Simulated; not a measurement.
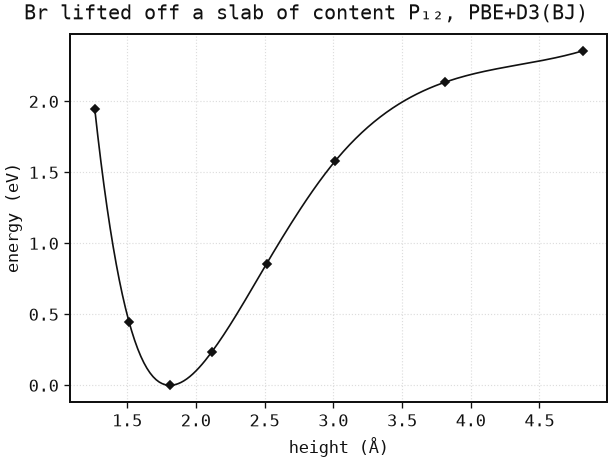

The plot gives the computed energy against height for Br lifted off a slab of content P₁₂.

Starting cell:
```yaml
crystal:
  lattice:
    - [6.64500, 0.00000, 0.00000]
    - [-1.66130, 5.09580, 0.00000]
    - [0.00000, 0.00000, 24.65110]
  atoms:
    - { symbol: P, position: [0.44681, 0.78724, 0.34481] }
    - { symbol: P, position: [0.94681, 0.78724, 0.34481] }
    - { symbol: P, position: [0.19681, 0.78724, 0.40502] }
    - { symbol: P, position: [0.69681, 0.78724, 0.40502] }
    - { symbol: P, position: [0.30319, 0.21276, 0.42933] }
    - { symbol: P, position: [0.80319, 0.21276, 0.42933] }
    - { symbol: P, position: [0.04792, 0.19180, 0.48984] }
    - { symbol: P, position: [0.54792, 0.19180, 0.48984] }
    - { symbol: P, position: [0.43971, 0.76199, 0.50418] }
    - { symbol: P, position: [0.93971, 0.76199, 0.50418] }
    - { symbol: P, position: [0.17117, 0.68867, 0.55997] }
    - { symbol: P, position: [0.67117, 0.68867, 0.55997] }
    - { symbol: Br, position: [0.29617, 0.93867, 0.63359] }
```

How it was computed, with an electronic-structure code: energy and normal force of an adatom against its height over the highest atom of the given rigid slab, above the lowest point of a coarse grid of places, energies count from that point, plane waves with PAW datasets, Γ-centred k mesh. Level: PBE with D3(BJ), no spin polarisation.

```csv
setting,value
wave cutoff,420 eV
k mesh,5×6×1
occupations,Gaussian
smearing width,0.1 eV
boundary,dipole corrected
adsorbate,Br
```

From this curve and the settings, what does the calculation give for the force along normal at the same points?

The force along normal goes from 9.1 eV/Å at height 1.265 Å to −0.1 eV/Å at 4.815 Å, not monotonically, with a low of −1.6 eV/Å at 2.515 Å, and changes sign near 1.8 Å.

```
height (Å)  force along normal (eV/Å)
     1.265                        9.1
     1.515                        3.4
     1.815                        0.0
     2.115                       -1.3
     2.515                       -1.6
     3.015                       -1.1
     3.815                       -0.4
     4.815                       -0.1
```

Limits of the calculation: no spin polarisation, a magnetic state may lie lower; without spin the lifted atom lies too high; xc potential rough in thin density.

Wall-clock times with 13 atoms in the input: PBE+D3(BJ) single point (7 runs), 16 to 35 s each; PBE+D3(BJ) relaxation, 51 s. They ran on 2 threads of Intel Xeon 6975P-C (Granite Rapids). Launch command: `dft run input.yaml --threads 2 --pin off --max-ram 5120MiB --backend cpu --events-out ev --progress --plain --runs-dir out`. The times give a sense of scale, and aren't a controlled comparison. The hosts were shared, so the times are rough. The program was a development build.
